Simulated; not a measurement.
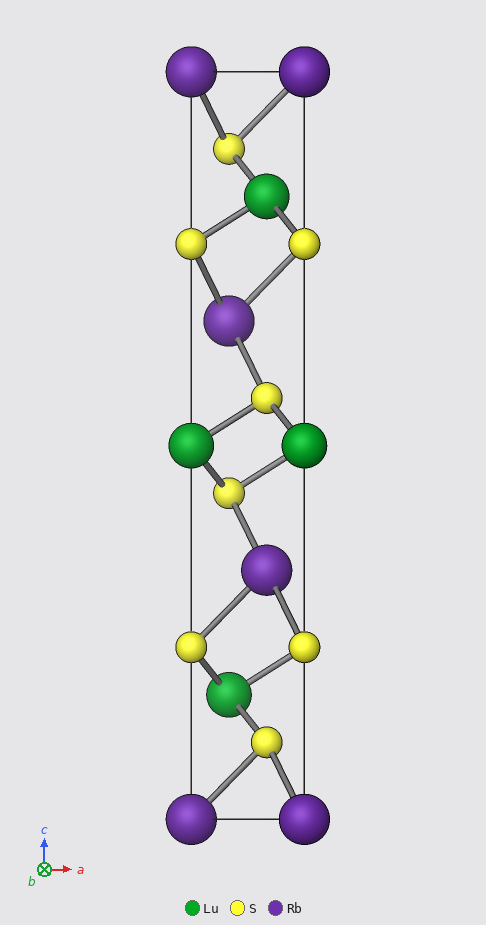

The crystal in a ball-and-stick representation, seen along the b axis. The frame is the conventional unit cell; atoms at its boundary are shown with their periodic copies.

The cell is given by a = 4.04 Å, b = 4.04 Å, c = 23.12 Å, α = 90.00°, β = 90.00°, γ = 120.00°.

Bond cut-offs: Lu–S up to 3.48 Å, Rb–S up to 4.20 Å (cut-off distances).

The composition is RbLuS₂.

Question: What kind of lattice is this?

Answer: Rhombohedral (trigonal R) lattice; the crystal system is trigonal.

Question: What extended units do the bonds make?

Answer: With all bonds counted the structure is a three-dimensional framework. Leaving out the bonds to Rb, what remains is LuS2 layers parallel to (001).

The model is a measured structure from the Crystallography Open Database, scaled to 103.8 % of the listed volume; its atoms and cell weren't optimised. The program was used for an electronic-structure calculation on it.

The run behind this (4 atoms in its input) needed 26 s on one thread of Intel Xeon 6975P-C (Granite Rapids). Launch command: `dft run input.yaml --threads 1 --pin off --max-ram 2560MiB --backend cpu --events-out ev --progress --plain --runs-dir out`. The host was shared, and the program was a development build.
